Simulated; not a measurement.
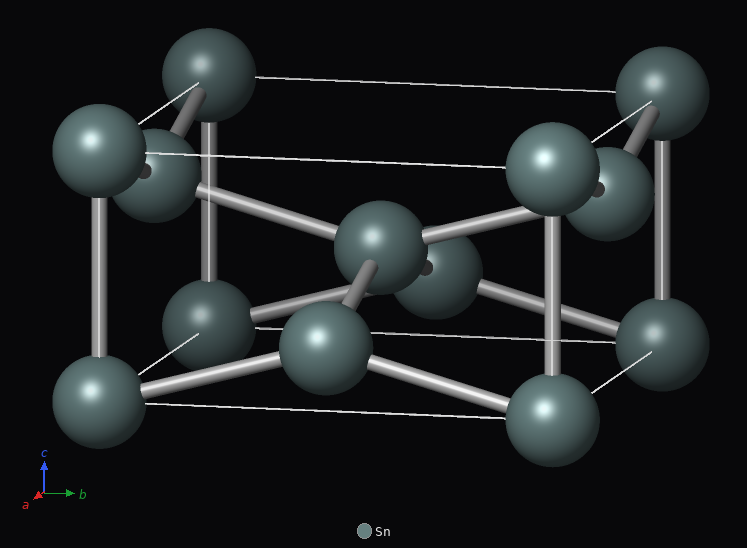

Ball-and-stick drawing of the structure, looking slightly off an axis. The conventional unit cell is outlined; an atom on or near a face, edge or corner is repeated at each equivalent position.

Bonds shown: Sn–Sn up to 3.33 Å (cut-off distances).

**How many atoms are there in one cell?**

4 (tin), counting shared atoms by their share.

**Give the crystal system and centring.**

Body-centred tetragonal.

**Identify the space group.**

I4_1/amd (No. 141), with Sn on 4a.

**Which prototype does it follow?**

Β-tin type.

**How far does the bonding extend?**

The bonds build a three-dimensional framework.

The initial geometry was a structure listed in the Materials Project. The cell was then strained or its atoms displaced on purpose. It was relaxed at fixed volume with DFT PBE, scalar-relativistic, plane waves, PAW.

At this level of theory the cell isn't at rest (compressed, at 6 GPa), so its distances can differ from those at equilibrium, the more so the softer the solid.

Time and hardware: the PBE fixed-volume relaxation behind this (2 atoms in its input) took 13 s on one thread of AMD EPYC 9R45 (Zen 5), with a peak memory of 0.53 GiB. The host was shared with other jobs. The program was a development build.
